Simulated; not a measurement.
# NaH: geometry relaxation (part 3 of 3)

Continued. System: NaH (2 atoms in the cell). Method: DFT PBEsol, scalar-relativistic, plane waves, PAW, spin-polarised; cutoff 420 eV, 1×1×28 k-mesh, Gaussian smearing of 0.05 eV, collinear spins. The structure derives from an entry of the Crystallography Open Database. It belongs to a series of runs on one base structure; here: strip chain of atoms.

Geometry of the input (Å; fractional positions):
```
10.9000  0.0000  0.0000
0.0000  9.3000  0.0000
0.0000  0.0000  2.2855
Na 0.4110  0.5000  0.0000
H  0.5890  0.5000  0.5000
```

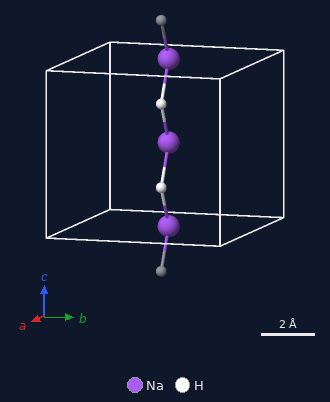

*The geometry at step 12 of the log (ball-and-stick view of the 2 repeat of the cell, with the vacuum cut short, seen slightly off an axis; neighbours outside the cell are drawn fainter).*

What the program printed, continued:
```
SCF iter   1: F=—  HF=-1491.154182 eV  |F-HF|=—  |Δ(HF+E_count)|=         —  Δρ=3.72e-5 (↑3.72e-5 ↓3.72e-5)  dr2=1.38e-6  dr2_m=5.80e-12  M=0.000 μB ∫|m|=0.000 μB  β_m=0.30  ethr=3.89e-8  ⟨swp⟩=3.9  Hψ=3000  notcnv=0
preconditioner: auto → Resta (q_TF=auto, 1.471 Å⁻¹)  ε∞=1.2  [insulator: Δε(μ)=3.918 eV  Ē_g=5.625 eV  σ=0.050 eV  W_gap=1.00  n_scr=20 (ndim 8)  ℏωp=2.6 eV  f_vac=0.817  D(μ)=0.00/eV (n_scr^D=0)  ε∞_Penn≈1.2  vacuum switching on, ρ_ref=2.3e-3 e/Å³]
spin=Collinear: Resta preconditioning applied to the charge; magnetization (m = ρ↑ − ρ↓) channel mixes plain (no charge-response kernel on spin).
SCF iter   2: F=—  HF=-1491.155584 eV  |F-HF|=—  |Δ(HF+E_count)|=   1.40e-3  Δρ=2.60e-5 (↑2.60e-5 ↓2.60e-5)  dr2=2.69e-7  dr2_m=3.06e-12  M=0.000 μB ∫|m|=0.000 μB  β_m=0.37  ethr=1.38e-8  ⟨swp⟩=2.0  Hψ=330  notcnv=0
SCF iter   3: F=—  HF=-1491.156831 eV  |F-HF|=—  |Δ(HF+E_count)|=   1.25e-3  Δρ=1.44e-5 (↑1.44e-5 ↓1.44e-5)  dr2=1.58e-7  dr2_m=1.11e-12  M=0.000 μB ∫|m|=0.000 μB  β_m=0.68  ethr=2.69e-9  ⟨swp⟩=2.7  Hψ=456  notcnv=0
SCF iter   4: F=—  HF=-1491.157543 eV  |F-HF|=—  |Δ(HF+E_count)|=   7.12e-4  Δρ=5.35e-6 (↑5.35e-6 ↓5.35e-6)  dr2=3.50e-8  dr2_m=1.68e-13  M=0.000 μB ∫|m|=0.000 μB  β_m=0.78  ethr=1.58e-9  ⟨swp⟩=2.6  Hψ=472  notcnv=0
SCF iter   5: F=—  HF=-1491.157716 eV  |F-HF|=—  |Δ(HF+E_count)|=   1.73e-4  Δρ=1.07e-6 (↑1.07e-6 ↓1.07e-6)  dr2=1.38e-9  dr2_m=1.08e-14  M=0.000 μB ∫|m|=0.000 μB  β_m=0.70  ethr=3.50e-10  ⟨swp⟩=2.7  Hψ=446  notcnv=0
SCF iter   6: F=—  HF=-1491.157728 eV  |F-HF|=—  |Δ(HF+E_count)|=   1.15e-5  Δρ=2.62e-7 (↑2.62e-7 ↓2.61e-7)  dr2=1.31e-9  dr2_m=1.85e-15  M=0.000 μB ∫|m|=0.000 μB  β_m=0.85  ethr=1.38e-11  ⟨swp⟩=3.8  Hψ=586  notcnv=0
SCF iter   7: F=—  HF=-1491.157729 eV  |F-HF|=—  |Δ(HF+E_count)|=   1.37e-6  Δρ=6.04e-8 (↑5.98e-8 ↓6.04e-8)  dr2=8.90e-11  dr2_m=2.50e-15  M=0.000 μB ∫|m|=0.000 μB  β_m=0.77  ethr=1.31e-11  ⟨swp⟩=2.6  Hψ=348  notcnv=0
SCF iter   8: F=—  HF=-1491.157754 eV  |F-HF|=—  |Δ(HF+E_count)|=   2.47e-5  Δρ=3.92e-7 (↑3.92e-7 ↓3.92e-7)  dr2=4.13e-9  dr2_m=2.37e-16  M=0.000 μB ∫|m|=0.000 μB  β_m=0.77  ethr=1.00e-12  ⟨swp⟩=5.1  Hψ=718  notcnv=0
SCF iter   9: F=—  HF=-1491.157754 eV  |F-HF|=—  |Δ(HF+E_count)|=  4.39e-10  Δρ=3.90e-7 (↑3.90e-7 ↓3.90e-7)  dr2=4.10e-9  dr2_m=3.71e-16  M=0.000 μB ∫|m|=0.000 μB  β_m=0.58  ethr=1.00e-12  ⟨swp⟩=1.5  Hψ=316  notcnv=0
SCF iter  10: F=—  HF=-1491.157754 eV  |F-HF|=—  |Δ(HF+E_count)|=   6.69e-9  Δρ=3.74e-7 (↑3.74e-7 ↓3.74e-7)  dr2=3.94e-9  dr2_m=9.71e-14  M=0.000 μB ∫|m|=0.000 μB  β_m=0.48  ethr=1.00e-12  ⟨swp⟩=2.0  Hψ=330  notcnv=0
SCF iter  11: F=—  HF=-1491.157754 eV  |F-HF|=—  |Δ(HF+E_count)|=   3.53e-9  Δρ=3.61e-7 (↑3.61e-7 ↓3.61e-7)  dr2=3.58e-9  dr2_m=7.07e-15  M=0.000 μB ∫|m|=0.000 μB  β_m=0.42  ethr=1.00e-12  ⟨swp⟩=2.0  Hψ=330  notcnv=0
SCF iter  12: F=—  HF=-1491.157754 eV  |F-HF|=—  |Δ(HF+E_count)|=   7.54e-9  Δρ=2.57e-7 (↑2.57e-7 ↓2.57e-7)  dr2=1.80e-9  dr2_m=1.95e-14  M=0.000 μB ∫|m|=0.000 μB  β_m=0.52  ethr=1.00e-12  ⟨swp⟩=2.0  Hψ=330  notcnv=0
SCF iter  13: F=—  HF=-1491.157754 eV  |F-HF|=—  |Δ(HF+E_count)|=   7.83e-9  Δρ=8.48e-8 (↑8.48e-8 ↓8.45e-8)  dr2=1.85e-10  dr2_m=1.29e-14  M=0.000 μB ∫|m|=0.000 μB  β_m=0.76  ethr=1.00e-12  ⟨swp⟩=3.0  Hψ=472  notcnv=0
SCF iter  14: F=—  HF=-1491.157754 eV  |F-HF|=—  |Δ(HF+E_count)|=  4.40e-10  Δρ=2.05e-8 (↑2.01e-8 ↓2.05e-8)  dr2=9.57e-12  dr2_m=1.18e-15  M=0.000 μB ∫|m|=0.000 μB  β_m=0.88  ethr=1.00e-12  ⟨swp⟩=2.0  Hψ=330  notcnv=0
SCF iter  15: F=—  HF=-1491.157754 eV  |F-HF|=—  |Δ(HF+E_count)|=  4.03e-10  Δρ=1.67e-8 (↑1.66e-8 ↓1.67e-8)  dr2=7.51e-12  dr2_m=4.38e-17  M=0.000 μB ∫|m|=0.000 μB  β_m=0.94  ethr=1.00e-12  ⟨swp⟩=5.3  Hψ=1252  notcnv=0
SCF iter  16: F=-1491.157754 eV  HF=-1491.157754 eV  |F-HF|=2.27e-13  |Δ(HF+E_count)|=  2.86e-11  Δρ=1.09e-9 (↑1.06e-9 ↓1.09e-9)  dr2=2.88e-14  dr2_m=1.83e-18  M=0.000 μB ∫|m|=0.000 μB  ethr=1.00e-12  ⟨swp⟩=6.0  Hψ=1122  notcnv=0
the starting moments were not kept: the SCF closed with an absolute magnetisation of 1.0e-9 μB, where they sum to 0.5 μB in size (1 site). That is at most 0.1 of that sum. Measured as dr2_m measures the in/out step, that magnetisation stands 3.3e-19 eV from none, at or under the dr2_threshold of 7.2e-12 eV: it is no larger than a step whose dr2_m would equal this threshold.
SCF 24 converged in 16 iterations: F = -1491.157754 eV  dr2 = 2.88e-14
relax step  24: F+E_penalty+E_count = -1491.15775374 eV  Δ(F+E_penalty+E_count) = -1.281e-4 eV  max|allowed force component| = 7.405e-5 eV/Å  Δτ_max = 0.0000 Å  P = -0.002 GPa  Ω = 406.850 Å³  fix = [a, b, alpha, beta, gamma]  reactions: a -0.001, b -0.006 GPa  stress off target by 1.40e-3 GPa on what of the cell is left free  SCF on the basis re-selected at this cell (its energy is not comparable with the rows above)  (16 SCF iters)
basis re-selected at this cell: Δ(F+E_penalty+E_count) = -1.281e-4 eV, ΔP = -0.000 GPa vs the last step (what re-selecting the basis moved, of the pressure what is left beyond the Pulay correction that the steps carried, after the strain that the cell walked since its last selection, with what the two solves' SCF thresholds leave and, on support functions, any second-order correction that the steps lacked; it is no measure of the basis error at this ecutwfc). This SCF's stress stands 1.40e-3 GPa from its target on what of the cell is left free (relax.cell.stress_tol is 3.00e-2 GPa) and its largest allowed force component is 7.41e-5 eV/Å (relax.f_tol is 1.00e-2 eV/Å): within both
WARN: The output density's exchange-correlation potential varies sharply where the density is thin. Do not read a vacuum level from v_tot or v_xc, or from such a field of the output density. On a cell that repeats whose density bears no net charge and no dipole along the vacuum's axis use v_es (v_loc + v_h of the components); under efield.dipole_correction with no amplitude use v_es + v_field, which holds any external_charges[].barrier, or the levels of the report's work_function block, which leave it out; under a non-zero efield.amplitude the vacuum is tilted and has no level; on a cell that repeats and bears such a dipole with no correction it is tilted too, and efield.dipole_correction with no amplitude gives each side of its ramp a level where efield: is served; in a cell that repeats whose density bears a net charge (total_charge, or a fill off its count) it is curved and has none; of a slab under crystal.periodic whose density bears no net charge use v_es, which has a level on each side, short of where the two are joined; of another it falls or rises all the way out and has none; of a slab beside external_charges read slab_vacuum_level instead, which it has where they leave it neutral. The grid or the basis barely resolves most such structure, and the values can differ between equally converged runs; as a rule a tighter scf.convergence.dr2_threshold does not remove it. Where the density itself ripples (under the LDA too) a higher basis.ecutwfc lessens it. The files hold the spikes' plane waves up to the density's cutoff. Files: v_tot_of_output_density and the like, and their columns of v_z.tsv (output.write_potential); v_xc_of_output_density and the like, and their columns of v_comp_z.tsv (output.write_potential_components). Measured: with its Gaussian average of σ = 0.25 Å subtracted twice, the exchange-correlation potential is over 0.1 eV at 4801 of the grid points where the equally averaged density (valence and model cores) is under 1e-3 e/Å³, and 1.71 eV at the most among them, at an averaged density of 1.7e-5 e/Å³. The input density's (outcome.potential() and, of a run that writes arrays, v_tot and v_xc) is over 0.1 eV, so measured, at 4797 points of its own thin density, 1.71 eV at the most. See output.write_potential in the manual, Limitations
SCF converged after 16 iterations
Magnetization: 0.0000 μB (5.0000 up, 5.0000 down)
Absolute magnetization: 0.0000 μB (∫|ρ↑−ρ↓|, with the PAW one-centre terms)
Spin contamination: 0.0000 ħ² per cell (⟨S²⟩ above its minimum at these occupations)
Per-site moments (μB) at R_I (Å): [(1.0413660435725358e-11, 0.8277879244773293), (-4.206795717721134e-10, 0.8277879244773293)]
Free energy (F): -1491.157754 eV
Harris-Foulkes:  -1491.157754 eV  (|F-HF|=2.27e-13)
Internal energy: -1491.157754 eV  (E = F + TS)
E sigma→0 (E₀):  -1491.157754 eV
Fermi energy:    -2.157023 eV
--- Per-component energies (eV) ---
  E_band       = -278.740941
  E_kinetic    = 133.175788
  E_local      = -2274.490046  (includes V_loc(G=0)·N_el)
  E_nonlocal   = 117.313645
  E_hartree    = 922.401458
  E_xc         = -46.455110
  E_vxc        = -60.093260  (∫ρ·V_xc dr)
  E_paw        = -253.828287  (= ΣΔE_a)
  E_vpaw       = -39.448862  (= ΣTr[D̂ρ^β])
  E_aug_tail   = -0.001123  (compensation charges beyond the density's cutoff)
  E_ewald      = -89.328773
  E_core_change = 0.054694  (= ΣΔE_core)
  E_smearing   = -0.000000  (= −TS)
  E_closure    = 0.000000  (closes the sum)
  Σ components = -1491.157754   (vs F -1491.157754, Δ=0.00e0)
--- Forces (eV/Å), atoms counted from 1 ---
  atom   1  Na    -0.00007405     0.00000000     0.00000000
  atom   2  H      0.00007405    -0.00000000     0.00000000
  max |Σ_I F_I| component: 1.05e-9 eV/Å
--- Stress (GPa, compression-positive) ---
       -0.000878       0.000000      -0.000000
        0.000000      -0.005550      -0.000000
       -0.000000      -0.000000       0.001402
  P = ⅓ Tr σ = -0.0017 GPa (-0.017 kbar)
--- Band table (eV; the first three rows and the last of 30) ---
  k-point 0 ↑: bands = ["-54.6365", "-26.7781", "-26.7780", "-26.6064", "-4.9407", "-0.1744", "0.0235", "0.2283", "1.0075", "1.7742"]
  k-point 1 ↑: bands = ["-54.6365", "-26.7781", "-26.7780", "-26.6066", "-4.9326", "-0.1649", "0.0352", "0.2399", "1.0190", "1.7797"]
  k-point 2 ↑: bands = ["-54.6365", "-26.7781", "-26.7780", "-26.6073", "-4.9085", "-0.1364", "0.0701", "0.2746", "1.0534", "1.7954"]
  k-point 14 ↓: bands = ["-54.6361", "-26.7772", "-26.7772", "-26.6243", "-4.1396", "0.3127", "2.1752", "2.2620", "2.3528", "2.4429"]
--- Relaxed structure (21 steps of the walk, 21 accepted, 3 SCFs on fresh bases) ---
  F+E_penalty+E_count = -1491.15775374 eV   max|allowed force component| = 7.405e-5 eV/Å   (the final SCF, on the basis selected at the relaxed cell)
  cell:  # Å, volume = 406.8502 Å³
    - [10.9, 0.0, 0.0]
    - [0.0, 9.3, 0.0]
    - [0.0, 0.0, 4.0135171928284885]
  atoms:
    - { symbol: Na, position: [0.5000084121976297, 0.5, 0.0] }
    - { symbol: H, position: [0.4999915878023703, 0.5, 0.49999999999999994] }
--- Löwdin populations: 2 sites ---
  site symbol       q [e]    m [muB]
     0     Na      8.4023     0.0000
     1      H      1.5803    -0.0000
  spilling = 0.001743 (of n_electrons = 10.000000)
```

File populations.tsv:
```
# site	symbol	l	j	q_up	q_dn
# orbitals = lowdin
# n_electrons = 10.000000
# spilling = 0.001743
0	Na	0_2S	-	0.998817	0.998817
0	Na	0_3S	-	0.202656	0.202656
0	Na	1_2P	-	2.999675	2.999675
1	H	0_1S	-	0.790136	0.790136
```

Trajectory as extended XYZ (Å, eV, eV/Å), 24 frames, from step=1 to step=24:
```
2
Lattice="10.9000 0.0000 0.0000 0.0000 9.3000 0.0000 0.0000 0.0000 2.2855" Properties=species:S:1:pos:R:3:forces:R:3 step=1 energy=-1489.13584 pressure_GPa=0.45
Na    4.4797    4.6500    0.0000    0.4447   0.0000   0.0000
H     6.4203    4.6500    1.1427   -0.4447   0.0000   0.0000
2
Lattice="10.9000 0.0000 0.0000 0.0000 9.3000 0.0000 0.0000 0.0000 2.3486" Properties=species:S:1:pos:R:3:forces:R:3 step=2 energy=-1489.31211 pressure_GPa=1.00
Na    4.6522    4.6500    0.0000   -0.1387   0.0000   0.0000
H     6.2478    4.6500    1.1743    0.1387   0.0000   0.0000
2
Lattice="10.9000 0.0000 0.0000 0.0000 9.3000 0.0000 0.0000 0.0000 2.4574" Properties=species:S:1:pos:R:3:forces:R:3 step=3 energy=-1489.50556 pressure_GPa=0.92
Na    4.6833    4.6500    0.0000   -0.0966   0.0000   0.0000
H     6.2166    4.6500    1.2287    0.0966   0.0000   0.0000
2
Lattice="10.9000 0.0000 0.0000 0.0000 9.3000 0.0000 0.0000 0.0000 2.5707" Properties=species:S:1:pos:R:3:forces:R:3 step=4 energy=-1489.69260 pressure_GPa=0.75
Na    4.6975    4.6500    0.0000    0.1091   0.0000   0.0000
H     6.2025    4.6500    1.2854   -0.1091   0.0000   0.0000
2
Lattice="10.9000 0.0000 0.0000 0.0000 9.3000 0.0000 0.0000 0.0000 2.6822" Properties=species:S:1:pos:R:3:forces:R:3 step=5 energy=-1489.89497 pressure_GPa=0.86
Na    4.7552    4.6500    0.0000    0.2909   0.0000   0.0000
H     6.1448    4.6500    1.3411   -0.2909   0.0000   0.0000
2
Lattice="10.9000 0.0000 0.0000 0.0000 9.3000 0.0000 0.0000 0.0000 2.7939" Properties=species:S:1:pos:R:3:forces:R:3 step=6 energy=-1490.10822 pressure_GPa=0.87
Na    4.8351    4.6500    0.0000   -0.0772   0.0000   0.0000
H     6.0649    4.6500    1.3970    0.0772   0.0000   0.0000
2
Lattice="10.9000 0.0000 0.0000 0.0000 9.3000 0.0000 0.0000 0.0000 2.9054" Properties=species:S:1:pos:R:3:forces:R:3 step=7 energy=-1490.26916 pressure_GPa=0.56
Na    4.8386    4.6500    0.0000    0.1213   0.0000   0.0000
H     6.0614    4.6500    1.4527   -0.1213   0.0000   0.0000
2
Lattice="10.9000 0.0000 0.0000 0.0000 9.3000 0.0000 0.0000 0.0000 3.0193" Properties=species:S:1:pos:R:3:forces:R:3 step=8 energy=-1490.39512 pressure_GPa=0.38
Na    4.8843    4.6500    0.0000    0.0617   0.0000   0.0000
H     6.0157    4.6500    1.5097   -0.0617   0.0000   0.0000
2
Lattice="10.9000 0.0000 0.0000 0.0000 9.3000 0.0000 0.0000 0.0000 3.1307" Properties=species:S:1:pos:R:3:forces:R:3 step=9 energy=-1490.47265 pressure_GPa=0.15
Na    4.9259    4.6500    0.0000    0.0501   0.0000   0.0000
H     5.9741    4.6500    1.5654   -0.0501   0.0000   0.0000
2
Lattice="10.9000 0.0000 0.0000 0.0000 9.3000 0.0000 0.0000 0.0000 3.2422" Properties=species:S:1:pos:R:3:forces:R:3 step=10 energy=-1490.50122 pressure_GPa=-0.11
Na    4.9728    4.6500    0.0000    0.0386   0.0000   0.0000
H     5.9272    4.6500    1.6211   -0.0386   0.0000   0.0000
2
Lattice="10.9000 0.0000 0.0000 0.0000 9.3000 0.0000 0.0000 0.0000 3.2457" Properties=species:S:1:pos:R:3:forces:R:3 step=11 energy=-1490.50161 pressure_GPa=-0.10
Na    4.9851    4.6500    0.0000   -0.0048   0.0000   0.0000
H     5.9149    4.6500    1.6229    0.0048   0.0000   0.0000
2
Lattice="10.9000 0.0000 0.0000 0.0000 9.3000 0.0000 0.0000 0.0000 3.2457" Properties=species:S:1:pos:R:3:forces:R:3 step=12 energy=-1490.72500 pressure_GPa=0.51
Na    4.9851    4.6500    0.0000   -0.0079   0.0000   0.0000
H     5.9149    4.6500    1.6229    0.0079   0.0000   0.0000
2
Lattice="10.9000 0.0000 0.0000 0.0000 9.3000 0.0000 0.0000 0.0000 3.3600" Properties=species:S:1:pos:R:3:forces:R:3 step=13 energy=-1490.82865 pressure_GPa=0.44
Na    5.0373    4.6500    0.0000   -0.0020   0.0000   0.0000
H     5.8627    4.6500    1.6800    0.0020   0.0000   0.0000
2
Lattice="10.9000 0.0000 0.0000 0.0000 9.3000 0.0000 0.0000 0.0000 3.4718" Properties=species:S:1:pos:R:3:forces:R:3 step=14 energy=-1490.91584 pressure_GPa=0.35
Na    5.0801    4.6500    0.0000    0.0433   0.0000   0.0000
H     5.8199    4.6500    1.7359   -0.0433   0.0000   0.0000
2
Lattice="10.9000 0.0000 0.0000 0.0000 9.3000 0.0000 0.0000 0.0000 3.5832" Properties=species:S:1:pos:R:3:forces:R:3 step=15 energy=-1490.99017 pressure_GPa=0.27
Na    5.1352    4.6500    0.0000    0.0641   0.0000   0.0000
H     5.7648    4.6500    1.7916   -0.0641   0.0000   0.0000
2
Lattice="10.9000 0.0000 0.0000 0.0000 9.3000 0.0000 0.0000 0.0000 3.6946" Properties=species:S:1:pos:R:3:forces:R:3 step=16 energy=-1491.05261 pressure_GPa=0.20
Na    5.2022    4.6500    0.0000    0.0728   0.0000   0.0000
H     5.6978    4.6500    1.8473   -0.0728   0.0000   0.0000
2
Lattice="10.9000 0.0000 0.0000 0.0000 9.3000 0.0000 0.0000 0.0000 3.8061" Properties=species:S:1:pos:R:3:forces:R:3 step=17 energy=-1491.10150 pressure_GPa=0.13
Na    5.2810    4.6500    0.0000    0.0708   0.0000   0.0000
H     5.6190    4.6500    1.9031   -0.0708   0.0000   0.0000
2
Lattice="10.9000 0.0000 0.0000 0.0000 9.3000 0.0000 0.0000 0.0000 3.9204" Properties=species:S:1:pos:R:3:forces:R:3 step=18 energy=-1491.13478 pressure_GPa=0.04
Na    5.4174    4.6500    0.0000    0.0188   0.0000   0.0000
H     5.4826    4.6500    1.9602   -0.0188   0.0000   0.0000
2
Lattice="10.9000 0.0000 0.0000 0.0000 9.3000 0.0000 0.0000 0.0000 3.9694" Properties=species:S:1:pos:R:3:forces:R:3 step=19 energy=-1491.13705 pressure_GPa=-0.02
Na    5.4488    4.6500    0.0000    0.0008   0.0000   0.0000
H     5.4512    4.6500    1.9847   -0.0008   0.0000   0.0000
2
Lattice="10.9000 0.0000 0.0000 0.0000 9.3000 0.0000 0.0000 0.0000 3.9615" Properties=species:S:1:pos:R:3:forces:R:3 step=20 energy=-1491.13712 pressure_GPa=-0.01
Na    5.4515    4.6500    0.0000   -0.0010   0.0000   0.0000
H     5.4485    4.6500    1.9808    0.0010   0.0000   0.0000
2
Lattice="10.9000 0.0000 0.0000 0.0000 9.3000 0.0000 0.0000 0.0000 3.9615" Properties=species:S:1:pos:R:3:forces:R:3 step=21 energy=-1491.15551 pressure_GPa=0.04
Na    5.4515    4.6500    0.0000   -0.0010   0.0000   0.0000
H     5.4485    4.6500    1.9808    0.0010   0.0000   0.0000
2
Lattice="10.9000 0.0000 0.0000 0.0000 9.3000 0.0000 0.0000 0.0000 4.0009" Properties=species:S:1:pos:R:3:forces:R:3 step=22 energy=-1491.15752 pressure_GPa=0.01
Na    5.4500    4.6500    0.0000    0.0000   0.0000   0.0000
H     5.4500    4.6500    2.0004    0.0000   0.0000   0.0000
2
Lattice="10.9000 0.0000 0.0000 0.0000 9.3000 0.0000 0.0000 0.0000 4.0135" Properties=species:S:1:pos:R:3:forces:R:3 step=23 energy=-1491.15763 pressure_GPa=-0.00
Na    5.4501    4.6500    0.0000   -0.0001   0.0000   0.0000
H     5.4499    4.6500    2.0068    0.0001   0.0000   0.0000
2
Lattice="10.9000 0.0000 0.0000 0.0000 9.3000 0.0000 0.0000 0.0000 4.0135" Properties=species:S:1:pos:R:3:forces:R:3 step=24 energy=-1491.15775 pressure_GPa=-0.00
Na    5.4501    4.6500    0.0000   -0.0001   0.0000   0.0000
H     5.4499    4.6500    2.0068    0.0001   0.0000   0.0000
```

Results in brief:

```csv
quantity,value
outcome,converged
electrons treated,10
free energy,−1491.1578 eV
Fermi energy,−2.157 eV
gap on the k-point mesh,3.97 eV
net moment of the cell,0.00 μB
integrated absolute moment,0.00 μB
final volume,406.85 Å³
largest force (length of the vector) at the end,under 0.001 eV/Å
hardware,"2 threads of Intel Xeon (Sapphire Rapids), 64 GiB of memory available, shared host"
wall time,2.8 min (CPU time 5.2 min)
peak memory,0.65 GiB
```

Notes:

The program warns: starting moments were lost or changed; the exchange-correlation potential is rough where the density is thin.
